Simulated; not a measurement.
# Run report: In16As16O, geometry relaxation (part 1 of 3)

In16As16O (defect cell, 33 atoms in the cell), computed with DFT PBE, scalar-relativistic, plane waves, PAW, no spin polarisation.

The structure derives from a Materials Project entry. It belongs to a series of runs on one base structure; here: O interstitial, charge +0, atoms relaxed at the host's cell.

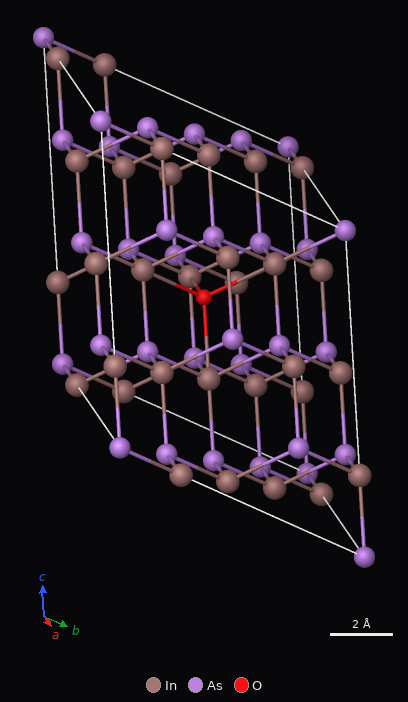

Figure 1. The starting structure (ball-and-stick view of the cell of the calculation, seen slightly off an axis). An atom can appear more than once, as a periodic image.

Results in brief

| quantity | value |
| --- | --- |
| outcome | converged |
| electrons treated | 454 |
| free energy | −167836.0023 eV |
| Fermi energy | 6.682 eV |
| gap on the k-point mesh | none (metallic) |
| final volume | 947.97 Å³ |
| largest force (length of the vector) at the end | 0.008 eV/Å |
| hardware | 4 threads of AMD EPYC (Zen 5), 32 GiB of memory available, shared host |
| wall time | 73 s (CPU time 4.3 min) |
| peak memory | 4.3 GiB |

Input file
```yaml
crystal:
  lattice:
    - [6.1884005066, -6.1884005066, 6.1884005066]
    - [6.1884005066, 6.1884005066, -6.1884005066]
    - [-6.1884005066, 6.1884005066, 6.1884005066]
  atoms:
    - { symbol: In, position: [0.0, 0.5, 0.75] }
    - { symbol: In, position: [0.25, 0.25, 0.75] }
    - { symbol: In, position: [0.5, 0.0, 0.75] }
    - { symbol: In, position: [0.75, 0.5, 0.0] }
    - { symbol: In, position: [0.75, 0.75, 0.75] }
    - { symbol: In, position: [0.0, 0.25, 0.0] }
    - { symbol: In, position: [0.25, 0.0, 0.0] }
    - { symbol: In, position: [0.5, 0.5, 0.25] }
    - { symbol: In, position: [0.5, 0.75, 0.0] }
    - { symbol: In, position: [0.75, 0.25, 0.25] }
    - { symbol: In, position: [0.0, 0.0, 0.25] }
    - { symbol: In, position: [0.25, 0.5, 0.5] }
    - { symbol: In, position: [0.25, 0.75, 0.25] }
    - { symbol: In, position: [0.5, 0.25, 0.5] }
    - { symbol: In, position: [0.75, 0.0, 0.5] }
    - { symbol: In, position: [0.0, 0.75, 0.5] }
    - { symbol: As, position: [0.0, 0.5, 0.5] }
    - { symbol: As, position: [0.25, 0.25, 0.5] }
    - { symbol: As, position: [0.5, 0.0, 0.5] }
    - { symbol: As, position: [0.75, 0.5, 0.75] }
    - { symbol: As, position: [0.75, 0.75, 0.5] }
    - { symbol: As, position: [0.0, 0.25, 0.75] }
    - { symbol: As, position: [0.25, 0.0, 0.75] }
    - { symbol: As, position: [0.5, 0.5, 0.0] }
    - { symbol: As, position: [0.5, 0.75, 0.75] }
    - { symbol: As, position: [0.75, 0.25, 0.0] }
    - { symbol: As, position: [0.0, 0.0, 0.0] }
    - { symbol: As, position: [0.25, 0.5, 0.25] }
    - { symbol: As, position: [0.25, 0.75, 0.0] }
    - { symbol: As, position: [0.5, 0.25, 0.25] }
    - { symbol: As, position: [0.75, 0.0, 0.25] }
    - { symbol: As, position: [0.0, 0.75, 0.25] }
    - { symbol: O, position: [0.5, 0.5, 0.5] }
basis:
  ecutwfc: 420
  xc_grid: 2
kpoints:
  mp_grid: { grid: [3, 3, 3], shift: [0.0, 0.0, 0.0] }
hamiltonian:
  xc: pbe
scf:
  occupations: { method: gaussian, width: 0.1 }
output:
  forces: true
  stress: false
  eigenvalues: true
relax:
  adjacent_minimum: "off"
  f_tol: 0.025
  max_steps: 45
```

Launch command:
```bash
dft run input.yaml --threads 4 --pin off --max-ram 10240MiB --backend cpu --events-out ev --progress --plain --runs-dir out
```

What the program printed
```
Engine: dft, x86_64-unknown-linux-gnu
Pseudopotentials: kind: paw
Pseudopotential: In, paw, valence charge 13, recommended cutoff 420 eV (normal), In.paw
Pseudopotential: As, paw, valence charge 15, recommended cutoff 420 eV (normal), As.paw
Pseudopotential: O, paw, valence charge 6, recommended cutoff 420 eV (normal), O.paw
Functional definition: PBE
  parameter kappa = 0.804
  parameter beta = 0.06672455060314922
  exchange = pbe_x(kappa = kappa, mu = beta*pi^2/3)
  correlation = pbe_c(beta = beta)
Crystal: 33 atoms, lattice volume = 947.971 Å³
Basis set: ecut = 420 eV, 18533 PW (Γ), exchange–correlation on 144×144×144 points (8 copies of the dense FFT grid, shifted against one another)
Bands: 273, of which v1, the nominal top of the filled ones, is band 227 counted from 1 (226 counted from 0)
Symmetry: 24 space group operations
Space group: I-43m (ITA 217), of the structure as read, at distance tolerance 9.8e-5 Å
k-points: 4 of 27 (time reversal used)
Non-local potential: In, projectors of the file, l = 0: 2, l = 1: 2, l = 2: 2, l = 3: 2
Non-local potential: As, projectors of the file, l = 0: 2, l = 1: 2, l = 2: 3, l = 3: 1
Non-local potential: O, projectors of the file, l = 0: 2, l = 1: 2, l = 2: 1
PAW form: soft (Blöchl's): semilocal exchange-correlation on the pseudo side does not see the compensation charge
PAW one-centre angular grid: In, 590 points (default); XC on 64 Gauss nodes
PAW one-centre angular grid: As, 590 points (default); XC on 64 Gauss nodes
PAW one-centre angular grid: O, 110 points (default); XC on 64 Gauss nodes
Initial density: superposition of atomic densities (neutral atoms: chi_scale 0, normalization atom), corrected by the library's trained network
Initial wavefunctions: pseudopotential atomic-orbital guess
Functional: x = pbe(κ = 0.804, μ = 0.2195149727645171), c = pbe(β = 0.06672455060314922)
SCF iter   1: F=—  HF=-167834.869929 eV  |F-HF|=—  |Δ(HF+E_count)|=         —  Δρ=4.62e-3  dr2=4.78e-1  ethr=1.77e-3  ⟨swp⟩=5.8  Hψ=4144  notcnv=0  defer=48
preconditioner: auto → LDOS  [metal: Δε(μ)=0.050 eV  Ē_g=13.489 eV  σ=0.100 eV  W_gap=0.27  n_scr=224 (ndim 8)  ℏωp=20.7 eV  f_vac=0.121  D(μ)=20.33/eV (n_scr^D=134)  β→1.0]
SCF iter   2: F=—  HF=-167834.821160 eV  |F-HF|=—  |Δ(HF+E_count)|=   4.88e-2  Δρ=2.71e-3  dr2=1.45e-1  ethr=1.05e-4  ⟨swp⟩=2.0  Hψ=1384  notcnv=0  defer=80
SCF iter   3: F=—  HF=-167834.820208 eV  |F-HF|=—  |Δ(HF+E_count)|=   9.52e-4  Δρ=2.00e-3  dr2=7.50e-2  ethr=3.19e-5  ⟨swp⟩=2.5  Hψ=1525  notcnv=0  defer=80
SCF iter   4: F=—  HF=-167834.816043 eV  |F-HF|=—  |Δ(HF+E_count)|=   4.17e-3  Δρ=1.28e-3  dr2=3.01e-2  ethr=1.65e-5  ⟨swp⟩=2.0  Hψ=1620  notcnv=0  defer=80
SCF iter   5: F=—  HF=-167834.813995 eV  |F-HF|=—  |Δ(HF+E_count)|=   2.05e-3  Δρ=6.39e-4  dr2=6.69e-3  ethr=6.63e-6  ⟨swp⟩=2.0  Hψ=1313  notcnv=0  defer=80
SCF iter   6: F=—  HF=-167834.813542 eV  |F-HF|=—  |Δ(HF+E_count)|=   4.53e-4  Δρ=3.25e-4  dr2=1.67e-3  ethr=1.47e-6  ⟨swp⟩=2.0  Hψ=1623  notcnv=0  defer=70
SCF iter   7: F=—  HF=-167834.813349 eV  |F-HF|=—  |Δ(HF+E_count)|=   1.93e-4  Δρ=9.48e-5  dr2=1.77e-4  ethr=3.68e-7  ⟨swp⟩=2.0  Hψ=1846  notcnv=0  defer=70
SCF iter   8: F=-167834.813323 eV  HF=-167834.813330 eV  |F-HF|=7.52e-6  |Δ(HF+E_count)|=   1.81e-5  Δρ=2.36e-5  dr2=9.41e-6  ethr=3.44e-9  ⟨swp⟩=9.8  Hψ=5568  notcnv=0
SCF 1 converged in 8 iterations: F = -167834.813323 eV  dr2 = 9.41e-6
  greatest PAW one-centre occupation: 0.999 electrons in one spin orbital (limit 2), on the As atom at site 20 (counted from 0), in its partial waves of l = 2
relax step   1: F+E_penalty+E_count = -167834.81332289 eV  Δ(F+E_penalty+E_count) = +0.000e0 eV  max|allowed force component| = 5.380e-1 eV/Å  Δτ_max = 0.0000 Å  (8 SCF iters, dr2 threshold 1.56e-5 eV, accepted)
Initial density: handed on by an earlier stage of this run
Initial wavefunctions: those handed on with the density
iter 1 solved again at ethr=3.17e-4 eV; its pass at ethr=3.10e-3 eV (dr2=1.44e0 eV) is discarded
SCF iter   1: F=—  HF=-167835.701686 eV  |F-HF|=—  |Δ(HF+E_count)|=         —  Δρ=1.02e-2  dr2=1.44e0  ethr=3.17e-4  ⟨swp⟩=1.0  Hψ=4065  notcnv=0  defer=140
preconditioner: auto → LDOS  [insulator: Δε(μ)=0.273 eV  Ē_g=13.533 eV  σ=0.100 eV  W_gap=0.62  n_scr=224 (ndim 8)  ℏωp=20.7 eV  f_vac=0.114  D(μ)=16.83/eV (n_scr^D=86)  ε∞_Penn≈3.3  β→1.0]
SCF iter   2: F=—  HF=-167835.618958 eV  |F-HF|=—  |Δ(HF+E_count)|=   8.27e-2  Δρ=6.41e-3  dr2=5.94e-1  ethr=3.17e-4  ⟨swp⟩=2.0  Hψ=1310  notcnv=0  defer=140
SCF iter   3: F=—  HF=-167835.584360 eV  |F-HF|=—  |Δ(HF+E_count)|=   3.46e-2  Δρ=4.39e-3  dr2=4.48e-1  ethr=1.31e-4  ⟨swp⟩=2.0  Hψ=1554  notcnv=0  defer=140
SCF iter   4: F=—  HF=-167835.534789 eV  |F-HF|=—  |Δ(HF+E_count)|=   4.96e-2  Δρ=2.34e-3  dr2=9.74e-2  ethr=9.86e-5  ⟨swp⟩=2.0  Hψ=1282  notcnv=0  defer=140
SCF iter   5: F=—  HF=-167835.526637 eV  |F-HF|=—  |Δ(HF+E_count)|=   8.15e-3  Δρ=6.71e-4  dr2=8.49e-3  ethr=2.15e-5  ⟨swp⟩=2.0  Hψ=1075  notcnv=0  defer=140
SCF iter   6: F=—  HF=-167835.525294 eV  |F-HF|=—  |Δ(HF+E_count)|=   1.34e-3  Δρ=3.36e-4  dr2=2.02e-3  ethr=1.87e-6  ⟨swp⟩=2.0  Hψ=1855  notcnv=0  defer=155
SCF iter   7: F=—  HF=-167835.525035 eV  |F-HF|=—  |Δ(HF+E_count)|=   2.59e-4  Δρ=1.08e-4  dr2=2.58e-4  ethr=4.45e-7  ⟨swp⟩=2.0  Hψ=1726  notcnv=0  defer=155
SCF iter   8: F=-167835.524952 eV  HF=-167835.524961 eV  |F-HF|=8.71e-6  |Δ(HF+E_count)|=   7.42e-5  Δρ=3.36e-5  dr2=1.45e-5  ethr=3.98e-9  ⟨swp⟩=9.0  Hψ=5675  notcnv=0
SCF 2 converged in 8 iterations: F = -167835.524952 eV  dr2 = 1.45e-5
  greatest PAW one-centre occupation: 0.999 electrons in one spin orbital (limit 2), on the As atom at site 17 (counted from 0), in its partial waves of l = 2
relax step   2: F+E_penalty+E_count = -167835.52495239 eV  Δ(F+E_penalty+E_count) = -7.116e-1 eV  max|allowed force component| = 4.031e-1 eV/Å  Δτ_max = 0.1948 Å  (8 SCF iters, dr2 threshold 1.81e-5 eV, accepted)
iter 1 solved again at ethr=1.25e-4 eV; its pass at ethr=3.10e-3 eV (dr2=5.69e-1 eV) is discarded
SCF iter   1: F=—  HF=-167836.112702 eV  |F-HF|=—  |Δ(HF+E_count)|=         —  Δρ=8.40e-3  dr2=5.76e-1  ethr=1.25e-4  ⟨swp⟩=1.5  Hψ=3895  notcnv=0  defer=146
preconditioner: auto → LDOS  [insulator: Δε(μ)=0.281 eV  Ē_g=13.560 eV  σ=0.100 eV  W_gap=0.62  n_scr=224 (ndim 8)  ℏωp=20.7 eV  f_vac=0.114  D(μ)=16.05/eV (n_scr^D=78)  ε∞_Penn≈3.3  β→1.0]
SCF iter   2: F=—  HF=-167836.054345 eV  |F-HF|=—  |Δ(HF+E_count)|=   5.84e-2  Δρ=4.17e-3  dr2=2.03e-1  ethr=1.25e-4  ⟨swp⟩=2.0  Hψ=1548  notcnv=0  defer=146
SCF iter   3: F=—  HF=-167836.003610 eV  |F-HF|=—  |Δ(HF+E_count)|=   5.07e-2  Δρ=1.89e-3  dr2=8.45e-2  ethr=4.47e-5  ⟨swp⟩=2.0  Hψ=1538  notcnv=0  defer=146
SCF iter   4: F=—  HF=-167835.994232 eV  |F-HF|=—  |Δ(HF+E_count)|=   9.38e-3  Δρ=1.42e-3  dr2=3.43e-2  ethr=1.86e-5  ⟨swp⟩=2.0  Hψ=1258  notcnv=0  defer=146
SCF iter   5: F=—  HF=-167835.989331 eV  |F-HF|=—  |Δ(HF+E_count)|=   4.90e-3  Δρ=4.19e-4  dr2=3.46e-3  ethr=7.55e-6  ⟨swp⟩=2.0  Hψ=1522  notcnv=0  defer=146
SCF iter   6: F=—  HF=-167835.988439 eV  |F-HF|=—  |Δ(HF+E_count)|=   8.93e-4  Δρ=7.10e-5  dr2=7.36e-5  ethr=7.62e-7  ⟨swp⟩=2.0  Hψ=1498  notcnv=0  defer=157
SCF iter   7: F=-167835.988445 eV  HF=-167835.988449 eV  |F-HF|=4.10e-6  |Δ(HF+E_count)|=   1.09e-5  Δρ=2.85e-5  dr2=9.56e-6  ethr=2.24e-9  ⟨swp⟩=8.5  Hψ=5221  notcnv=0
SCF 3 converged in 7 iterations: F = -167835.988445 eV  dr2 = 9.56e-6
  greatest PAW one-centre occupation: 0.999 electrons in one spin orbital (limit 2), on the As atom at site 24 (counted from 0), in its partial waves of l = 2
relax step   3: F+E_penalty+E_count = -167835.98844534 eV  Δ(F+E_penalty+E_count) = -4.635e-1 eV  max|allowed force component| = 4.456e-2 eV/Å  Δτ_max = 0.1953 Å  (7 SCF iters, dr2 threshold 1.02e-5 eV, accepted)
SCF iter   1: F=—  HF=-167835.989354 eV  |F-HF|=—  |Δ(HF+E_count)|=         —  Δρ=2.36e-3  dr2=3.28e-2  ethr=2.46e-4  ⟨swp⟩=4.0  Hψ=2187  notcnv=0  defer=157
preconditioner: auto → LDOS  [insulator: Δε(μ)=0.270 eV  Ē_g=13.534 eV  σ=0.100 eV  W_gap=0.62  n_scr=224 (ndim 8)  ℏωp=20.7 eV  f_vac=0.113  D(μ)=16.28/eV (n_scr^D=86)  ε∞_Penn≈3.3  β→1.0]
SCF iter   2: F=—  HF=-167835.986686 eV  |F-HF|=—  |Δ(HF+E_count)|=   2.67e-3  Δρ=1.09e-3  dr2=1.52e-2  ethr=7.22e-6  ⟨swp⟩=2.0  Hψ=2165  notcnv=0  defer=157
SCF iter   3: F=—  HF=-167835.981768 eV  |F-HF|=—  |Δ(HF+E_count)|=   4.92e-3  Δρ=3.42e-4  dr2=1.97e-3  ethr=3.36e-6  ⟨swp⟩=2.0  Hψ=1520  notcnv=0  defer=157
SCF iter   4: F=—  HF=-167835.981518 eV  |F-HF|=—  |Δ(HF+E_count)|=   2.50e-4  Δρ=1.69e-4  dr2=5.48e-4  ethr=4.35e-7  ⟨swp⟩=2.0  Hψ=1520  notcnv=0  defer=157
SCF iter   5: F=—  HF=-167835.981477 eV  |F-HF|=—  |Δ(HF+E_count)|=   4.12e-5  Δρ=8.76e-5  dr2=1.89e-4  ethr=1.21e-7  ⟨swp⟩=2.0  Hψ=1523  notcnv=0  defer=157
SCF iter   6: F=—  HF=-167835.981440 eV  |F-HF|=—  |Δ(HF+E_count)|=   3.64e-5  Δρ=3.80e-5  dr2=2.16e-5  ethr=4.16e-8  ⟨swp⟩=2.0  Hψ=1280  notcnv=0  defer=157
SCF iter   7: F=—  HF=-167835.981201 eV  |F-HF|=—  |Δ(HF+E_count)|=   2.39e-4  Δρ=1.20e-5  dr2=2.69e-6  ethr=4.76e-9  ⟨swp⟩=2.0  Hψ=1644  notcnv=0  defer=157
SCF iter   8: F=—  HF=-167835.981201 eV  |F-HF|=—  |Δ(HF+E_count)|=   4.49e-7  Δρ=4.92e-6  dr2=4.59e-7  ethr=5.93e-10  ⟨swp⟩=2.0  Hψ=1844  notcnv=0  defer=157
SCF iter   9: F=-167835.981201 eV  HF=-167835.981201 eV  |F-HF|=7.86e-8  |Δ(HF+E_count)|=   1.04e-8  Δρ=1.93e-6  dr2=7.88e-8  ethr=2.20e-11  ⟨swp⟩=10.2  Hψ=4510  notcnv=0
SCF 4 converged in 9 iterations: F = -167835.981201 eV  dr2 = 7.88e-8
  greatest PAW one-centre occupation: 0.999 electrons in one spin orbital (limit 2), on the As atom at site 18 (counted from 0), in its partial waves of l = 2
relax step   4: F+E_penalty+E_count = -167835.98120077 eV  Δ(F+E_penalty+E_count) = +7.245e-3 eV  max|allowed force component| = 1.028e-1 eV/Å  Δτ_max = 0.0801 Å  (9 SCF iters, rejected (line search))
SCF iter   1: F=—  HF=-167836.004656 eV  |F-HF|=—  |Δ(HF+E_count)|=         —  Δρ=1.24e-3  dr2=9.43e-3  ethr=2.41e-5  ⟨swp⟩=3.2  Hψ=2054  notcnv=0  defer=157
preconditioner: auto → LDOS  [insulator: Δε(μ)=0.274 eV  Ē_g=13.539 eV  σ=0.100 eV  W_gap=0.67  n_scr=224 (ndim 8)  ℏωp=20.7 eV  f_vac=0.113  D(μ)=16.62/eV (n_scr^D=86)  ε∞_Penn≈3.3  β→1.0]
SCF iter   2: F=—  HF=-167836.003792 eV  |F-HF|=—  |Δ(HF+E_count)|=   8.64e-4  Δρ=5.26e-4  dr2=3.96e-3  ethr=2.08e-6  ⟨swp⟩=2.0  Hψ=2165  notcnv=0  defer=157
SCF iter   3: F=—  HF=-167836.002644 eV  |F-HF|=—  |Δ(HF+E_count)|=   1.15e-3  Δρ=1.89e-4  dr2=5.80e-4  ethr=8.73e-7  ⟨swp⟩=2.0  Hψ=1812  notcnv=0  defer=157
SCF iter   4: F=—  HF=-167836.002577 eV  |F-HF|=—  |Δ(HF+E_count)|=   6.66e-5  Δρ=8.81e-5  dr2=1.58e-4  ethr=1.28e-7  ⟨swp⟩=2.0  Hψ=1520  notcnv=0  defer=157
SCF iter   5: F=—  HF=-167836.002553 eV  |F-HF|=—  |Δ(HF+E_count)|=   2.43e-5  Δρ=4.96e-5  dr2=6.35e-5  ethr=3.48e-8  ⟨swp⟩=2.0  Hψ=1142  notcnv=0  defer=157
SCF iter   6: F=—  HF=-167836.002300 eV  |F-HF|=—  |Δ(HF+E_count)|=   2.52e-4  Δρ=2.36e-5  dr2=9.15e-6  ethr=1.40e-8  ⟨swp⟩=2.0  Hψ=1260  notcnv=0  defer=157
SCF iter   7: F=—  HF=-167836.002300 eV  |F-HF|=—  |Δ(HF+E_count)|=   6.40e-7  Δρ=8.94e-6  dr2=1.54e-6  ethr=2.02e-9  ⟨swp⟩=2.0  Hψ=1644  notcnv=0  defer=157
SCF iter   8: F=—  HF=-167836.002299 eV  |F-HF|=—  |Δ(HF+E_count)|=   2.37e-7  Δρ=4.78e-6  dr2=4.24e-7  ethr=3.40e-10  ⟨swp⟩=2.0  Hψ=1794  notcnv=0  defer=157
SCF iter   9: F=-167836.002299 eV  HF=-167836.002299 eV  |F-HF|=4.66e-8  |Δ(HF+E_count)|=   6.08e-8  Δρ=1.71e-6  dr2=5.31e-8  ethr=2.20e-11  ⟨swp⟩=9.2  Hψ=5193  notcnv=0
SCF 5 converged in 9 iterations: F = -167836.002299 eV  dr2 = 5.31e-8
  greatest PAW one-centre occupation: 0.999 electrons in one spin orbital (limit 2), on the As atom at site 16 (counted from 0), in its partial waves of l = 2
relax step   5: F+E_penalty+E_count = -167836.00229933 eV  Δ(F+E_penalty+E_count) = -1.385e-2 eV  max|allowed force component| = 7.609e-3 eV/Å  Δτ_max = 0.0291 Å  (9 SCF iters, accepted)
```

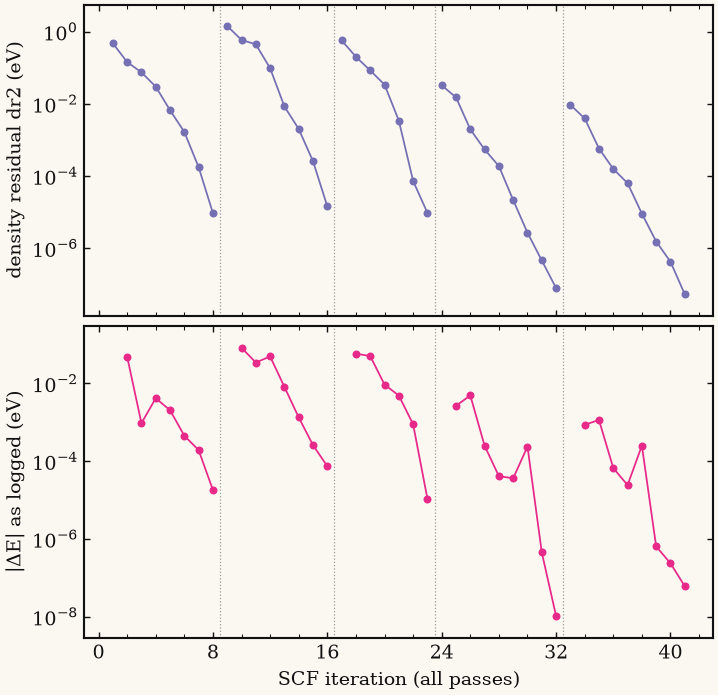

Figure 2. Convergence of the self-consistent field: density residual dr2 and size of the energy change against the SCF iteration. The dotted lines part the SCF passes of the relaxation: geometry steps, rejected trials and re-solves on a re-selected basis. The 5 passes take 7 to 9 iterations each, 41 in all.

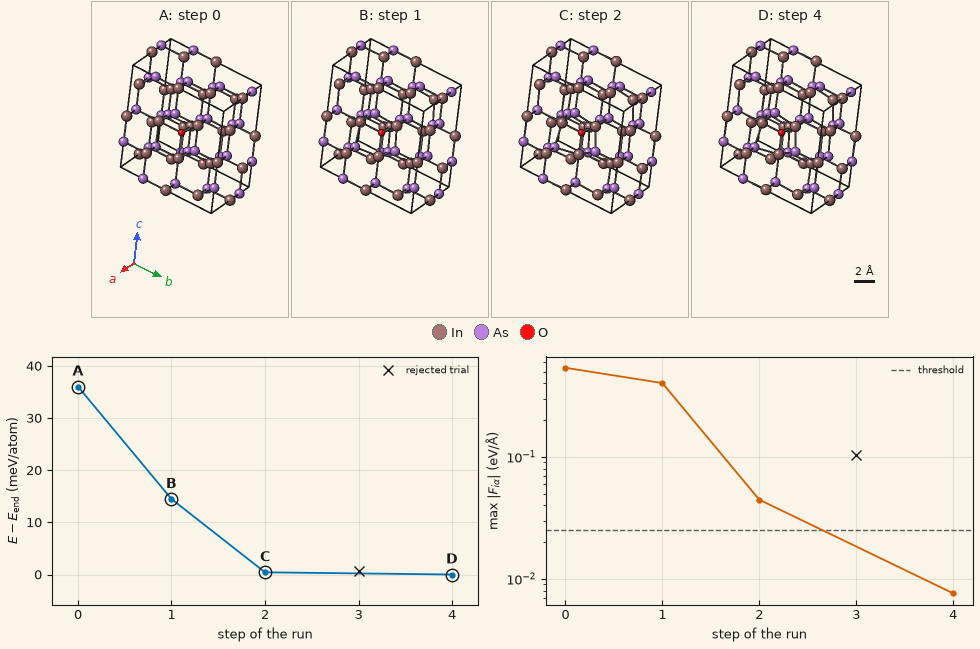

Figure 3. Frames of the relaxation (ball-and-stick view of the cell of the calculation (origin shifted), seen at an oblique angle) above the curves, on which the letters mark them (the first geometry is step 0 here and step 1 in the log).
